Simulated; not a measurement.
```
CELL_PARAMETERS angstrom
-5.50512 5.50512 0.00000
-5.50512 0.00000 5.50512
0.00000 5.50512 5.50512
ATOMIC_POSITIONS crystal
V 0.49327 0.00673 0.50673
Ga 0.98885 0.49872 0.49863
Ga 0.98885 0.99863 0.99872
Ga 0.51380 0.49872 0.49863
Ga 0.51380 0.99863 0.99872
Ga 0.99845 0.50155 0.00155
Ga 0.50319 0.49681 0.99681
P 0.84567 0.88281 0.38281
P 0.38871 0.88281 0.38281
P 0.88442 0.35427 0.37690
P 0.88442 0.87690 0.85427
P 0.37286 0.37848 0.37580
P 0.37286 0.87580 0.87848
P 0.87659 0.37458 0.87458
P 0.37425 0.37458 0.87458
```

Spin-polarised.

The calculation used DFT PBE, scalar-relativistic, plane waves, PAW.

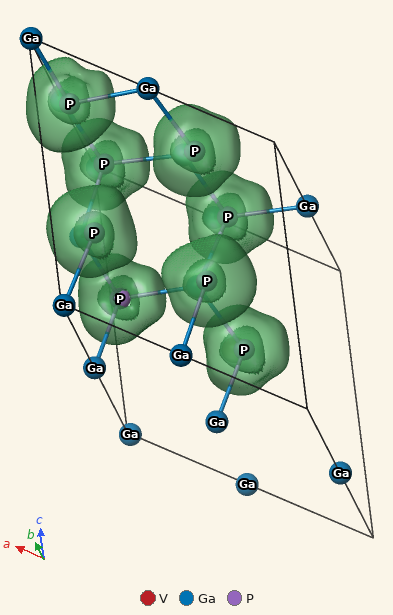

VGa6P8 (cell with a defect). Isosurface of the electron localisation function at 0.65 (green), seen at an oblique angle. Core shells and regions of very low density are left out. Sticks mark near contacts.

Core electrons are frozen (PAW), and the valence fields are smoothed inside the atomic spheres.

Q: What do the ELF domains correspond to?

A: The surface consists of eight regions on P in which the atom's valence shell and bonds are merged, counted in one cell of 15 atoms. Regions shared between cells count once. Along the contacts the grid gives the following. V–P (2.24 Å): the ELF peaks at about 0.85 in the valence shell of P, 0.8 Å from its nucleus, and is about 0.60 at the midpoint. Ga–P (2.36 Å): the ELF peaks at about 0.90 in the valence shell of P, 0.8 Å from its nucleus, and is about 0.75 at the midpoint.

Cost: a run of the PBE relaxation behind this (15 atoms in its input) needed 26 s (wall time) on 4 threads of AMD EPYC 9R45 (Zen 5), with a peak memory of 1.3 GiB. Launch command: `dft run input.yaml --threads 4 --pin off --max-ram 8192MiB --backend cpu --events-out ev --progress --plain --runs-dir out`. The host was shared with other jobs. The program was a development build.
